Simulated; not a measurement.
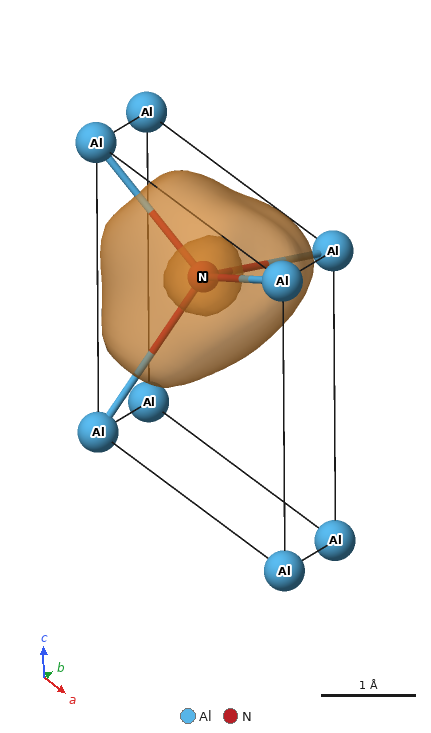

AlN. Isosurface of the ELF at 0.65 (orange), seen slightly off an axis. Only the valence region is drawn (cores and ρ < 0.01 e/Å³ removed). Sticks mark near contacts.

Space group P1; a cell that goes back to a database of computed crystals (as listed there, or changed since), not necessarily the ambient phase; not relaxed (largest force 1.4 eV/Å); computed pressure about 5 GPa in this cell.

Method: DFT PBE, scalar-relativistic, plane waves, PAW.

Core electrons are frozen (PAW), and the valence fields are smoothed inside the atomic spheres.

```cif
data_structure
_symmetry_space_group_name_H-M 'P 1'
_symmetry_Int_Tables_number 1
_cell_length_a 2.9005
_cell_length_b 3.0134
_cell_length_c 3.1257
_cell_angle_alpha 92.214
_cell_angle_beta 115.667
_cell_angle_gamma 116.079
_cell_volume 21.21
loop_
_atom_site_label
_atom_site_type_symbol
_atom_site_fract_x
_atom_site_fract_y
_atom_site_fract_z
_atom_site_occupancy
Al1 Al 0.99684 0.00084 0.99838 1
N1 N 0.50316 0.24916 0.75162 1
```

> Identify the bonds, lone pairs and shells in this picture.

The surface consists of one region on N in which the atom's valence shell and bonds are merged, counted in one cell of 2 atoms. Any copies at cell faces, edges or corners count once.

Values along some short contacts:
Al–N (1.80 Å): the ELF peaks at about 0.90 in the valence shell of N, 0.7 Å from its nucleus, and is about 0.85 at the midpoint. Al–N (1.96 Å): the ELF peaks at about 0.90 in the valence shell of N, 0.8 Å from its nucleus, and is about 0.85 at the midpoint.

> Metal or insulator at this level of theory?

It is gapped, with a Kohn–Sham gap of 2.6 eV on the k-point mesh, an upper bound to the gap of this method.

Timing: the PBE single point behind this (2 atoms in its input) needed 4.3 s on one thread of Intel Xeon Platinum 8488C (Sapphire Rapids), with a peak memory of 0.41 GiB. Command: `dft run input.yaml --threads 1 --pin off --max-ram 2560MiB --backend cpu --events-out ev --progress --plain --runs-dir out`. The host was shared with other jobs. The program was a development build.
